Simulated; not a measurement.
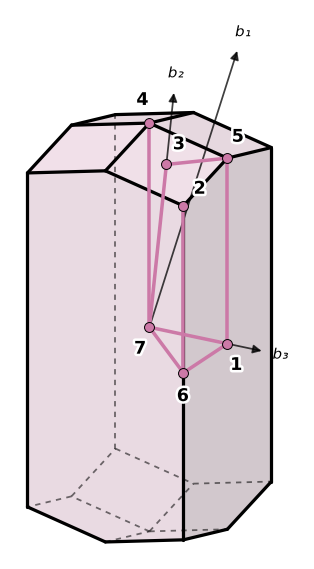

For KRu4O8, coordinates from a relaxation (final pressure about -6 GPa) with DFT, PAW plane waves, r2scan: the first Brillouin zone of a body-centred tetragonal lattice (tI; extended symbol tI1) is drawn with its special points numbered. Symmetry computed with spglib at a tolerance of 0.002 Å; standard conventional cell.

a = 10.035 Å, b = 10.035 Å, c = 3.174 Å, α = 90.00°, β = 90.00°, γ = 90.00°.

Labels and path follow the convention of Hinuma et al. (2017), as computed by seekpath; the arrows show the directions of the reciprocal primitive vectors b₁, b₂, b₃, in which coordinates are given.

Which special point is each number?

```json
{"no.": "1", "label": "X", "coordinates": "(0, 0, 1/2)"}
{"no.": "2", "label": "Z₀", "coordinates": "(−0.275, 0.725, 0.275)"}
{"no.": "3", "label": "N", "coordinates": "(0, 1/2, 0)"}
{"no.": "4", "label": "Z", "coordinates": "(0.275, 0.275, −0.275)"}
{"no.": "5", "label": "P", "coordinates": "(1/4, 1/4, 1/4)"}
{"no.": "6", "label": "M", "coordinates": "(−1/2, 1/2, 1/2)"}
{"no.": "7", "label": "Γ", "coordinates": "(0, 0, 0)"}
```

The run behind this (13 atoms in its input) needed 3.7 min on 2 threads of Intel Xeon 6975P-C (Granite Rapids). Command: `dft run input.yaml --threads 2 --pin off --max-ram 3584MiB --backend cpu --events-out ev --progress --plain --runs-dir out`. The host was shared with other jobs. The program was a development build.
